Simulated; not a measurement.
Li₈ZrNb₇HO₂₄ (cell with a defect)

```
CELL_PARAMETERS angstrom
-5.18950 -2.99616 4.67149
5.18950 -2.99616 4.67149
0.00000 5.99232 4.67149
ATOMIC_POSITIONS crystal
Li 0.28902 0.28461 0.27947
Li 0.77827 0.78655 0.27323
Li 0.76866 0.27798 0.75385
Li 0.29313 0.78647 0.77646
Li 0.76882 0.77905 0.77565
Li 0.27774 0.27462 0.77895
Li 0.27694 0.78168 0.27727
Li 0.74597 0.27710 0.29260
Zr 0.99788 0.98298 0.98307
Nb 0.49951 0.49986 0.99640
Nb 0.49923 0.00028 0.49815
Nb 0.99563 0.49879 0.49897
Nb 0.49398 0.50408 0.49560
Nb 0.00419 0.99437 0.48816
Nb 0.00062 0.50455 0.99540
Nb 0.49440 0.00480 0.99606
O 0.53154 0.41365 0.23215
O 0.03648 0.90859 0.24123
O 0.03112 0.40396 0.73189
O 0.54190 0.91009 0.72783
O 0.23287 0.53762 0.41755
O 0.73171 0.03765 0.41143
O 0.73795 0.53490 0.91638
O 0.24905 0.03683 0.90616
O 0.41616 0.23417 0.53897
O 0.91411 0.72996 0.54474
O 0.92471 0.23784 0.07983
O 0.41611 0.73062 0.03802
O 0.73284 0.41470 0.52480
O 0.23578 0.91353 0.53755
O 0.23498 0.41330 0.03174
O 0.72981 0.90570 0.02935
O 0.41988 0.54072 0.73160
O 0.91164 0.04713 0.72219
O 0.92509 0.55231 0.22826
O 0.41627 0.04179 0.23171
O 0.53809 0.73403 0.40927
O 0.04127 0.23299 0.39947
O 0.05310 0.72807 0.89645
O 0.54861 0.23480 0.91104
H 0.98952 0.22658 0.19235
```

These are results of DFT PBE, scalar-relativistic, plane waves, PAW, not measurements.

Question: What will maps of the valence pseudo-density and electron localisation function show?

Answer: Nb–O (1.88 Å): ρ is about 1.2 e/Å³ halfway; the ELF peaks at about 0.80 in the valence shell of O, 0.5 Å from its nucleus, and drops to about 0.30 between the two atoms; no localised pair shows between them.

Question: Does the calculation make it a metal, or give it a gap?

Answer: It is gapped, with a Kohn–Sham gap of 3.4 eV on the k-point mesh (the band edges may lie off the mesh, which would make the gap smaller).

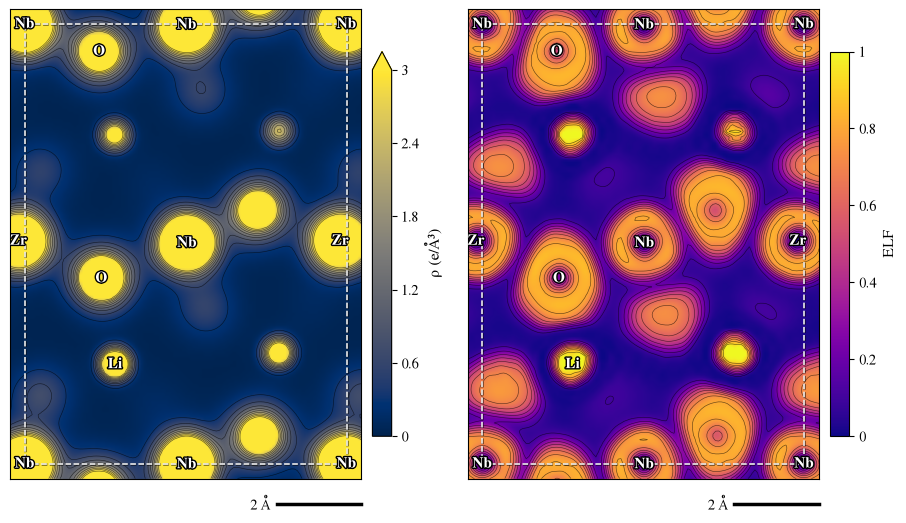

Computed valence pseudo-density and electron localisation function on the (101) plane of the calculation cell, in this order. Atoms just off the plane (Li, 0.3 Å away and O, 0.3 Å away) can leave unmarked features too.

The density is the valence pseudo-density of a PAW calculation; it isn't the true density close to the nuclei.

Time and hardware: the PBE relaxation behind this (41 atoms in its input) took 2.7 min on 8 threads of Arm Neoverse V1, with a peak memory of 2.9 GiB. Launch command: `dft run input.yaml --threads 8 --pin off --max-ram 22528MiB --backend cpu --events-out ev --progress --plain --runs-dir out`. The host was shared, so the time is rough. The program was a development build.
